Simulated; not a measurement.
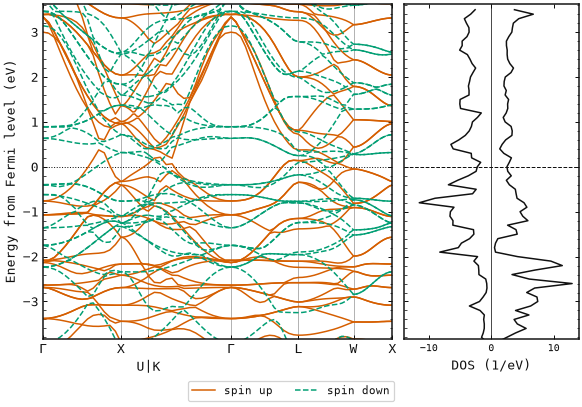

Band structure and density of states. Energies are counted from the Fermi level. Spin-down states are drawn negative.

Which system does the plot belong to?
A. Ti2Co, space group Fd-3m (No. 227), 6 atoms in the cell; r2SCAN
B. YCu5, space group P6/mmm, 6 atoms in the cell; PBE
C. Cu3Sb, space group Pm-3m, 4 atoms in the cell; r2SCAN

Answer. A. A metal: 2 spin-up and 1 spin-down bands cross the Fermi level along this path. At L the nearest levels lie 0.18 eV below and 0.10 eV above the Fermi level. A face-centred cubic lattice: the path Γ–X–U|K–Γ–L–W–X runs through the special points of its Brillouin zone. The two spin channels differ: the cell has a net moment of 4.8 μB, with spin up in the majority.

Computed with an electronic-structure code: DFT r2SCAN, scalar-relativistic, plane waves, PAW, spin-polarised, 10×10×10 k mesh, 500 eV cutoff.

The run may have settled in a state above the lowest, so this need not be the ground state.

Time and hardware: 3 timed runs behind this (inputs of 4 to 6 atoms) took 62 s to 3.8 min of wall time each, on one thread of Arm Neoverse V1 or Intel Xeon 6975P-C (Granite Rapids). The hosts were shared with other jobs. The program was a development build.
